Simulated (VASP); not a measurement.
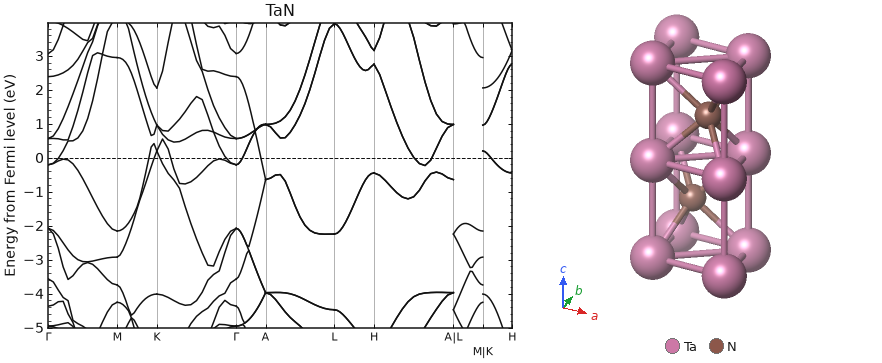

Band structure, beside the structure. Energies are counted from the Fermi level.

The material is NiAs-type TaN, space group P6_3/mmc, 4 atoms in the cell; a = 2.922 Å, c = 5.917 Å (hexagonal axes).

Method: MS2, VASP PAW PBE potentials, release 64 (Ta_pv, N), no spin polarisation, no spin-orbit coupling, 10×10×5 k mesh, 520 eV cutoff, Fermi-Dirac smearing of 0.05 eV (VASP).

> Metal, semiconductor or insulator?

A metal: 4 bands cross the Fermi level along this path.

> Which levels at K lie nearest to the Fermi level?

At K the nearest levels lie 4.01 eV below and 0.20 eV above the Fermi level.

> On which lines of the path do bands cross the Fermi level?

Bands cross the Fermi level on Γ–M, M–K, K–Γ, Γ–A, H–A and K–H, and not on A–L, L–H and L–M.

The PAW data sets were made with another functional. Spin-orbit coupling is left out, which matters for Ta. The cell is at −9 GPa in this functional. The usual form of TaN is the ε phase (P-62m).

Time and hardware: the MS2 band structure behind this (4 atoms in its input) took 5.3 min of wall time on one MPI rank of Intel Xeon Platinum 8488C (Sapphire Rapids). The command was `mpirun -np 1 vasp_std > vasp.out`. The host was shared with other jobs, which can slow a run.
